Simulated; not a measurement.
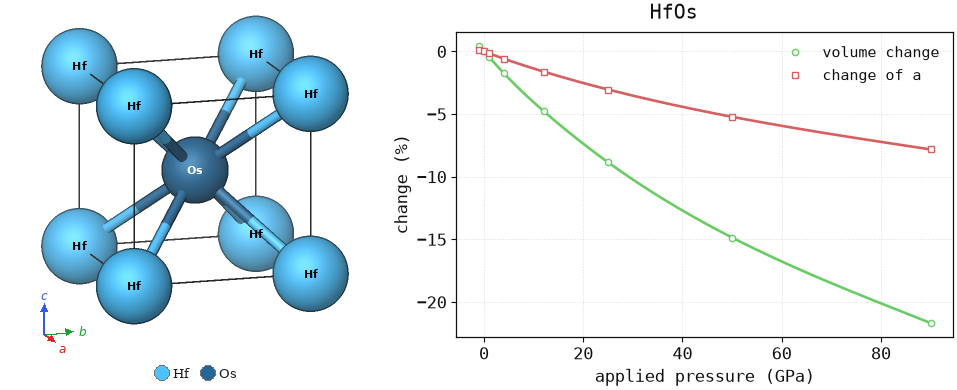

The plot gives the computed volume change and change of a against applied pressure for HfOs, space group Pm-3m (No. 221). The conventional cell is drawn beside the plot.

Structure:
```
CELL_PARAMETERS angstrom
3.26060 0.00000 0.00000
0.00000 3.26060 0.00000
0.00000 0.00000 3.26060
ATOMIC_POSITIONS crystal
Hf 0.00000 0.00000 0.00000
Os 0.50000 0.50000 0.50000
```

Method: volume, enthalpy and cell of a crystal along a series of hydrostatic pressures at zero temperature, keeping its symmetry; changes are against the given cell; the k mesh follows the cell and the gap; plane waves with PAW datasets, Γ-centred k mesh. Level: PBE, no spin polarisation.

```csv
setting,value
wave cutoff,420 eV
occupations,Gaussian
k mesh at zero pressure,14×14×14
smearing width at zero pressure,0.1 eV
```

The change of b equals the change of a; the change of c equals the change of a.

Read off the course of the volume change.

It falls from 0.46 % at applied pressure −1 GPa to −21.68 % at 90 GPa.

What does the change of a do across the range?

It falls from 0.15 % at applied pressure −1 GPa to −7.82 % at 90 GPa.

Caveats: far from the equilibrium volume.

The computed values:

| applied pressure (GPa) | volume change (%) | change of a (%) |
| --- | --- | --- |
| −1 | 0.46 | 0.15 |
| 0 | 0.00 | 0.00 |
| 1 | −0.44 | −0.15 |
| 4 | −1.74 | −0.58 |
| 12 | −4.76 | −1.61 |
| 25 | −8.85 | −3.04 |
| 50 | −14.86 | −5.22 |
| 90 | −21.68 | −7.82 |

Time and hardware: 8 timed runs behind this (inputs of 2 atoms) took 11 to 91 s of wall time each (median 20 s), on one thread of Intel Xeon at 2.5 GHz (Skylake/Cascade Lake), where recorded. Of these: PBE cell relaxation, 91 s. Launch command of the longest: `dft run input.yaml --threads 1 --pin off --max-ram 2560MiB --backend cpu --events-out ev --progress --plain --runs-dir out`. Some hosts were shared, so the times are rough. The program was a development build.
